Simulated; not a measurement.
## Geometry relaxation of Sc$_{8}$H (part 1 of 2)

System: Sc$_{8}$H (slab, 9 atoms in the cell).
Method: DFT LDA, scalar-relativistic, plane waves, PAW, no spin polarisation.

The structure derives from an entry of the Crystallography Open Database. The input holds or restrains some coordinates.

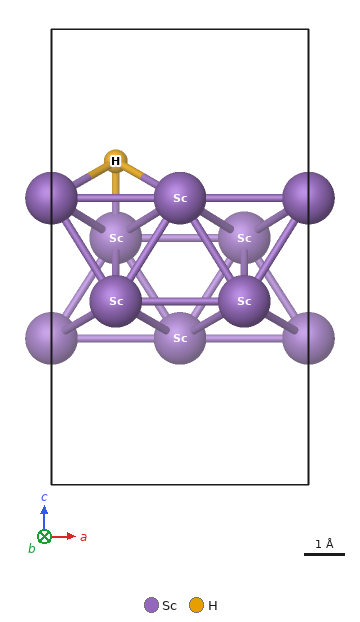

*The structure as given in the input (ball-and-stick view of the cell of the calculation, with the vacuum cut short, along the b axis). An atom can appear more than once, as a periodic image.*

Near neighbours in the periodic cell (some may lie outside the picture): Sc has 8 Sc at 3.00 to 3.23 Å; Sc has 10 Sc at 2.96 to 3.23 Å; Sc has 1 H at 2.02 Å and 10 Sc at 2.96 to 3.23 Å; Sc has 1 H at 2.64 Å and 8 Sc at 3.06 to 3.23 Å; H has 3 Sc at 2.02 to 2.64 Å.

### Results in brief

- outcome: converged under the restraints of the input
- electrons treated: 89
- free energy: −16722.8578 eV
- work function, top face: 3.52 eV
- work function, bottom face: 3.64 eV
- Fermi energy: 0.599 eV
- gap on the k-point mesh: none (metallic)
- final volume: 612.63 Å³
- work function (upper face): 3.52 eV
- largest force (length of the vector) at the end, held atoms and coordinates included: 0.888 eV/Å
- hardware: 4 threads of Arm Neoverse V1, 24 GiB of memory available, shared host
- wall time: 40 s (CPU time 2.6 min)
- peak memory: 1.1 GiB

### The input
```yaml
crystal:
  lattice:
    - [6.4591689165, 0.0, 0.0]
    - [0.0, 4.9849552023, 0.0]
    - [0.0, 0.0, 19.0264987477]
  atoms:
    - { symbol: Sc, position: [0.0, 0.75, 0.2102331098] }
    - { symbol: Sc, position: [0.5, 0.75, 0.2102331098] }
    - { symbol: Sc, position: [0.25, 0.25, 0.2592332301] }
    - { symbol: Sc, position: [0.75, 0.25, 0.2592332301] }
    - { symbol: Sc, position: [0.25, 0.75, 0.3431453096] }
    - { symbol: Sc, position: [0.75, 0.75, 0.3431453096] }
    - { symbol: Sc, position: [0.0, 0.25, 0.3955798094] }
    - { symbol: Sc, position: [0.5, 0.25, 0.3955798094] }
    - { symbol: H, position: [0.25, 0.625, 0.4441381461] }
basis:
  ecutwfc: 420
kpoints:
  mp_grid: { grid: [4, 6, 1] }
hamiltonian:
  xc: lda
scf:
  occupations: { method: gaussian, width: 0.1 }
output:
  forces: true
  eigenvalues: true
relax:
  adjacent_minimum: "off"
  f_tol: 0.025
  max_steps: 16
  constraints: [{ sites: [0, 1, 2, 3, 4, 5, 6, 7] }, { sites: [8], fix: xy }]
efield:
  axis: 3
  dipole_correction: true
  ramp_width: 0.04
```

Launched with:
```bash
dft run input.yaml --threads 4 --pin off --max-ram 12288MiB --backend cpu --events-out ev --progress --plain --runs-dir out
```

### The program's output
```
Engine: dft, aarch64-unknown-linux-gnu
Pseudopotentials: kind: paw
Pseudopotential: Sc, paw, valence charge 11, recommended cutoff 420 eV (normal), Sc.paw
Pseudopotential: H, paw, valence charge 1, recommended cutoff 420 eV (normal), H.paw
Functional definition: SPW92
  exchange = slater_x
  correlation = pw_c
Crystal: 9 atoms, lattice volume = 612.628 Å³
Basis set: ecut = 420 eV, 11975 PW (Γ)
Bands: 54, of which v1, the nominal top of the filled ones, is band 45 counted from 1 (44 counted from 0)
Symmetry: 2 space group operations
Space group: Pm (ITA 6), of the structure as read, at distance tolerance 8.5e-5 Å
k-points: 12 of 24 (time reversal used)
Non-local potential: Sc, projectors of the file, l = 0: 3, l = 1: 2, l = 2: 3, l = 3: 1
Non-local potential: H, projectors of the file, l = 0: 2, l = 1: 1
PAW form: soft (Blöchl's): semilocal exchange-correlation on the pseudo side does not see the compensation charge
PAW frozen core: Sc, regenerated for the run's functional, and the local potential with it (the file was generated under x = pbe(κ = 0.804, μ = 0.2195149727645171), c = pbe(β = 0.06672455060314922))
PAW one-centre angular grid: Sc, 590 points (default); XC on 64 Gauss nodes
PAW one-centre angular grid: H, 110 points (default); XC on 64 Gauss nodes
Initial density: superposition of atomic densities (neutral atoms: chi_scale 0, normalization atom), corrected by the library's trained network
Initial wavefunctions: pseudopotential atomic-orbital guess
Functional: x = slater, c = lda
SCF iter   1: F=—  HF=-16722.910236 eV  |F-HF|=—  |Δ(HF+E_count)|=         —  Δρ=5.33e-3  dr2=7.73e-1  ethr=1.77e-3  p=0.030 e·Å  D=8.78e-3 V/Å  ΔV_dip=-0.17 eV  dr2_dipole=1.15e-1  V_vac-E_F(+/−)=3.65/3.82 eV  ⟨swp⟩=9.3  Hψ=3024  notcnv=0
efield: sawtooth ramp at fractional position 0.8072 (placed from the atoms, in the widest stretch of the axis that holds none; the zero of the levels goes with the place), width 0.0400; the density the first Hamiltonian is built on has a dipole p = 0.030 e·Å; the dipole correction subtracts the counter field D = 8.78e-3 V/Å, which shifts the + side's vacuum level by -0.17 eV against the − side's; the planar-averaged density in the ramp window peaks in size at 8.5e-5 e/Å³
preconditioner: auto → LDOS  [metal: Δε(μ)=0.024 eV  Ē_g=2.084 eV  σ=0.100 eV  W_gap=0.13  n_scr=84 (ndim 8)  ℏωp=7.5 eV  f_vac=0.591  D(μ)=10.79/eV (n_scr^D=62)  β→1.0]
SCF iter   2: F=—  HF=-16722.858497 eV  |F-HF|=—  |Δ(HF+E_count)|=   5.17e-2  Δρ=2.00e-3  dr2=9.22e-2  ethr=8.69e-4  p=0.013 e·Å  D=3.97e-3 V/Å  ΔV_dip=-0.08 eV  dr2_dipole=8.71e-3  V_vac-E_F(+/−)=3.51/3.58 eV  ⟨swp⟩=2.7  Hψ=1009  notcnv=0  defer=22
SCF iter   3: F=—  HF=-16722.850783 eV  |F-HF|=—  |Δ(HF+E_count)|=   7.71e-3  Δρ=6.76e-4  dr2=1.07e-2  ethr=1.04e-4  p=0.016 e·Å  D=4.87e-3 V/Å  ΔV_dip=-0.09 eV  dr2_dipole=9.56e-4  V_vac-E_F(+/−)=3.56/3.65 eV  ⟨swp⟩=2.4  Hψ=999  notcnv=0  defer=22
SCF iter   4: F=—  HF=-16722.849754 eV  |F-HF|=—  |Δ(HF+E_count)|=   1.03e-3  Δρ=2.40e-4  dr2=6.32e-4  ethr=1.20e-5  p=0.016 e·Å  D=4.72e-3 V/Å  ΔV_dip=-0.09 eV  dr2_dipole=7.18e-5  V_vac-E_F(+/−)=3.55/3.64 eV  ⟨swp⟩=2.2  Hψ=967  notcnv=0  defer=18
SCF iter   5: F=—  HF=-16722.849709 eV  |F-HF|=—  |Δ(HF+E_count)|=   4.56e-5  Δρ=5.16e-5  dr2=2.88e-5  ethr=7.11e-7  p=0.015 e·Å  D=4.57e-3 V/Å  ΔV_dip=-0.09 eV  dr2_dipole=8.49e-9  V_vac-E_F(+/−)=3.55/3.63 eV  ⟨swp⟩=2.2  Hψ=1070  notcnv=0  defer=18
SCF iter   6: F=-16722.849713 eV  HF=-16722.849718 eV  |F-HF|=4.81e-6  |Δ(HF+E_count)|=   9.10e-6  Δρ=2.16e-5  dr2=6.62e-6  ethr=1.76e-8  p=0.016 e·Å  D=4.59e-3 V/Å  ΔV_dip=-0.09 eV  dr2_dipole=5.92e-7  V_vac-E_F(+/−)=3.55/3.63 eV  ⟨swp⟩=16.3  Hψ=2958  notcnv=0
SCF 1 converged in 6 iterations: F = -16722.849713 eV  dr2 = 6.62e-6
  greatest PAW one-centre occupation: 0.998 electrons in one spin orbital (limit 2), on the Sc atom at site 5 (counted from 0), in its partial waves of l = 0
relax step   1: F+E_penalty+E_count = -16722.84971322 eV  Δ(F+E_penalty+E_count) = +0.000e0 eV  max|allowed force component| = 2.649e-1 eV/Å  Δτ_max = 0.0000 Å  (6 SCF iters, dr2 threshold 1.56e-5 eV, accepted)
Initial density: handed on by an earlier stage of this run
Initial wavefunctions: those handed on with the density
iter 1 solved again at ethr=4.25e-5 eV; its pass at ethr=3.10e-3 eV (dr2=3.78e-2 eV) is discarded
SCF iter   1: F=—  HF=-16722.859658 eV  |F-HF|=—  |Δ(HF+E_count)|=         —  Δρ=1.64e-3  dr2=3.98e-2  ethr=4.25e-5  p=0.016 e·Å  D=4.59e-3 V/Å  ΔV_dip=-0.09 eV  dr2_dipole=1.21e-3  V_vac-E_F(+/−)=3.55/3.64 eV  ⟨swp⟩=2.0  Hψ=1731  notcnv=0  defer=9
efield: sawtooth ramp at fractional position 0.8072 (handed on by an earlier solve), width 0.0400; the density the first Hamiltonian is built on has a dipole p = 0.016 e·Å; the dipole correction subtracts the counter field D = 4.59e-3 V/Å, which shifts the + side's vacuum level by -0.09 eV against the − side's; the planar-averaged density in the ramp window peaks in size at 2.7e-6 e/Å³
preconditioner: auto → LDOS  [metal: Δε(μ)=0.004 eV  Ē_g=2.072 eV  σ=0.100 eV  W_gap=0.02  n_scr=84 (ndim 8)  ℏωp=7.5 eV  f_vac=0.594  D(μ)=11.48/eV (n_scr^D=66)  β→1.0]
SCF iter   2: F=—  HF=-16722.853312 eV  |F-HF|=—  |Δ(HF+E_count)|=   6.35e-3  Δρ=5.76e-4  dr2=2.72e-3  ethr=4.25e-5  p=0.028 e·Å  D=8.17e-3 V/Å  ΔV_dip=-0.16 eV  dr2_dipole=4.13e-5  V_vac-E_F(+/−)=3.48/3.64 eV  ⟨swp⟩=2.0  Hψ=800  notcnv=0  defer=9
SCF iter   3: F=—  HF=-16722.853251 eV  |F-HF|=—  |Δ(HF+E_count)|=   6.09e-5  Δρ=3.08e-4  dr2=1.22e-3  ethr=3.06e-6  p=0.025 e·Å  D=7.26e-3 V/Å  ΔV_dip=-0.14 eV  dr2_dipole=7.36e-6  V_vac-E_F(+/−)=3.50/3.64 eV  ⟨swp⟩=2.0  Hψ=1099  notcnv=0  defer=9
SCF iter   4: F=—  HF=-16722.853106 eV  |F-HF|=—  |Δ(HF+E_count)|=   1.45e-4  Δρ=1.04e-4  dr2=1.95e-4  ethr=1.37e-6  p=0.025 e·Å  D=7.25e-3 V/Å  ΔV_dip=-0.14 eV  dr2_dipole=5.54e-6  V_vac-E_F(+/−)=3.50/3.64 eV  ⟨swp⟩=2.0  Hψ=819  notcnv=0  defer=9
SCF iter   5: F=—  HF=-16722.853090 eV  |F-HF|=—  |Δ(HF+E_count)|=   1.58e-5  Δρ=3.39e-5  dr2=1.82e-5  ethr=2.19e-7  p=0.025 e·Å  D=7.28e-3 V/Å  ΔV_dip=-0.14 eV  dr2_dipole=7.27e-8  V_vac-E_F(+/−)=3.50/3.64 eV  ⟨swp⟩=2.0  Hψ=777  notcnv=0  defer=9
SCF iter   6: F=-16722.853089 eV  HF=-16722.853090 eV  |F-HF|=9.93e-7  |Δ(HF+E_count)|=   6.28e-7  Δρ=1.17e-5  dr2=1.98e-6  ethr=4.93e-9  p=0.025 e·Å  D=7.29e-3 V/Å  ΔV_dip=-0.14 eV  dr2_dipole=3.58e-8  V_vac-E_F(+/−)=3.50/3.64 eV  ⟨swp⟩=13.4  Hψ=2711  notcnv=0
SCF 2 converged in 6 iterations: F = -16722.853089 eV  dr2 = 1.98e-6
relax step   2: F+E_penalty+E_count = -16722.85308883 eV  Δ(F+E_penalty+E_count) = -3.376e-3 eV  max|allowed force component| = 2.223e-1 eV/Å  Δτ_max = 0.1028 Å  (6 SCF iters, dr2 threshold 4.39e-6 eV, accepted)
SCF iter   1: F=—  HF=-16722.858867 eV  |F-HF|=—  |Δ(HF+E_count)|=         —  Δρ=6.38e-4  dr2=5.86e-3  ethr=6.62e-5  p=0.025 e·Å  D=7.29e-3 V/Å  ΔV_dip=-0.14 eV  dr2_dipole=1.70e-4  V_vac-E_F(+/−)=3.50/3.64 eV  ⟨swp⟩=2.0  Hψ=1033  notcnv=0
efield: sawtooth ramp at fractional position 0.8072 (handed on by an earlier solve), width 0.0400; the density the first Hamiltonian is built on has a dipole p = 0.025 e·Å; the dipole correction subtracts the counter field D = 7.29e-3 V/Å, which shifts the + side's vacuum level by -0.14 eV against the − side's; the planar-averaged density in the ramp window peaks in size at 2.7e-6 e/Å³
preconditioner: auto → LDOS  [metal: Δε(μ)=0.017 eV  Ē_g=2.059 eV  σ=0.100 eV  W_gap=0.10  n_scr=84 (ndim 8)  ℏωp=7.5 eV  f_vac=0.594  D(μ)=11.52/eV (n_scr^D=66)  β→1.0]
SCF iter   2: F=—  HF=-16722.857920 eV  |F-HF|=—  |Δ(HF+E_count)|=   9.47e-4  Δρ=2.22e-4  dr2=4.16e-4  ethr=6.58e-6  p=0.020 e·Å  D=5.94e-3 V/Å  ΔV_dip=-0.11 eV  dr2_dipole=6.07e-6  V_vac-E_F(+/−)=3.52/3.64 eV  ⟨swp⟩=2.0  Hψ=918  notcnv=0
SCF iter   3: F=—  HF=-16722.857799 eV  |F-HF|=—  |Δ(HF+E_count)|=   1.21e-4  Δρ=1.17e-4  dr2=1.76e-4  ethr=4.68e-7  p=0.021 e·Å  D=6.32e-3 V/Å  ΔV_dip=-0.12 eV  dr2_dipole=6.01e-7  V_vac-E_F(+/−)=3.52/3.64 eV  ⟨swp⟩=2.0  Hψ=1085  notcnv=0
SCF iter   4: F=—  HF=-16722.857780 eV  |F-HF|=—  |Δ(HF+E_count)|=   1.82e-5  Δρ=3.69e-5  dr2=2.42e-5  ethr=1.98e-7  p=0.021 e·Å  D=6.32e-3 V/Å  ΔV_dip=-0.12 eV  dr2_dipole=7.12e-7  V_vac-E_F(+/−)=3.52/3.64 eV  ⟨swp⟩=2.0  Hψ=819  notcnv=0
SCF iter   5: F=-16722.857777 eV  HF=-16722.857779 eV  |F-HF|=1.81e-6  |Δ(HF+E_count)|=   1.17e-6  Δρ=1.28e-5  dr2=2.68e-6  ethr=3.47e-9  p=0.021 e·Å  D=6.31e-3 V/Å  ΔV_dip=-0.12 eV  dr2_dipole=2.20e-8  V_vac-E_F(+/−)=3.52/3.64 eV  ⟨swp⟩=9.5  Hψ=2682  notcnv=0
SCF 3 converged in 5 iterations: F = -16722.857777 eV  dr2 = 2.68e-6
relax step   3: F+E_penalty+E_count = -16722.85777747 eV  Δ(F+E_penalty+E_count) = -4.689e-3 eV  max|allowed force component| = 1.874e-2 eV/Å  Δτ_max = 0.0396 Å  (5 SCF iters, dr2 threshold 3.09e-6 eV, accepted)
iter 1 solved again at ethr=2.99e-9 eV; its pass at ethr=3.10e-3 eV (dr2=2.66e-6 eV) is discarded
SCF iter   1: F=—  HF=-16722.857779 eV  |F-HF|=—  |Δ(HF+E_count)|=         —  Δρ=1.28e-5  dr2=2.66e-6  ethr=2.99e-9  p=0.021 e·Å  D=6.31e-3 V/Å  ΔV_dip=-0.12 eV  dr2_dipole=2.20e-8  V_vac-E_F(+/−)=3.52/3.64 eV  ⟨swp⟩=1.0  Hψ=1608  notcnv=0
efield: sawtooth ramp at fractional position 0.8072 (handed on by an earlier solve), width 0.0400; the density the first Hamiltonian is built on has a dipole p = 0.021 e·Å; the dipole correction subtracts the counter field D = 6.31e-3 V/Å, which shifts the + side's vacuum level by -0.12 eV against the − side's; the planar-averaged density in the ramp window peaks in size at 2.6e-6 e/Å³
preconditioner: auto → LDOS  [metal: Δε(μ)=0.017 eV  Ē_g=2.061 eV  σ=0.100 eV  W_gap=0.10  n_scr=84 (ndim 8)  ℏωp=7.5 eV  f_vac=0.594  D(μ)=11.52/eV (n_scr^D=66)  β→1.0]
SCF iter   2: F=—  HF=-16722.857780 eV  |F-HF|=—  |Δ(HF+E_count)|=   2.53e-7  Δρ=1.03e-5  dr2=1.48e-6  ethr=2.99e-9  p=0.021 e·Å  D=6.30e-3 V/Å  ΔV_dip=-0.12 eV  dr2_dipole=1.39e-7  V_vac-E_F(+/−)=3.52/3.64 eV  ⟨swp⟩=2.1  Hψ=1020  notcnv=0
SCF iter   3: F=—  HF=-16722.857779 eV  |F-HF|=—  |Δ(HF+E_count)|=   1.39e-7  Δρ=3.03e-6  dr2=1.21e-7  ethr=1.67e-9  p=0.021 e·Å  D=6.30e-3 V/Å  ΔV_dip=-0.12 eV  dr2_dipole=2.04e-10  V_vac-E_F(+/−)=3.52/3.64 eV  ⟨swp⟩=2.0  Hψ=958  notcnv=0
SCF iter   4: F=-16722.857779 eV  HF=-16722.857779 eV  |F-HF|=8.23e-9  |Δ(HF+E_count)|=   6.53e-8  Δρ=9.12e-7  dr2=1.25e-8  ethr=1.12e-10  p=0.021 e·Å  D=6.31e-3 V/Å  ΔV_dip=-0.12 eV  dr2_dipole=4.11e-10  V_vac-E_F(+/−)=3.52/3.64 eV  ⟨swp⟩=4.4  Hψ=1831  notcnv=0
SCF 4 converged in 4 iterations: F = -16722.857779 eV  dr2 = 1.25e-8
relax step   4: F+E_penalty+E_count = -16722.85777945 eV  Δ(F+E_penalty+E_count) = -1.978e-6 eV  max|allowed force component| = 1.815e-2 eV/Å  Δτ_max = 0.0000 Å  (4 SCF iters, accepted)
```

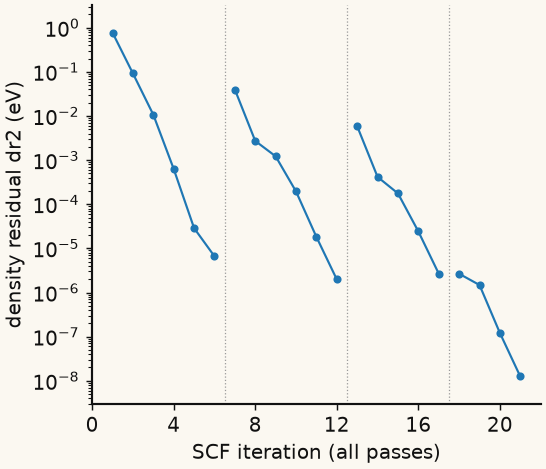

*Convergence of the self-consistent field: density residual dr2 against the SCF iteration. The dotted lines part the SCF passes of the relaxation: geometry steps, rejected trials and re-solves on a re-selected basis.*

The passes take 6, 6, 5 and 4 iterations.
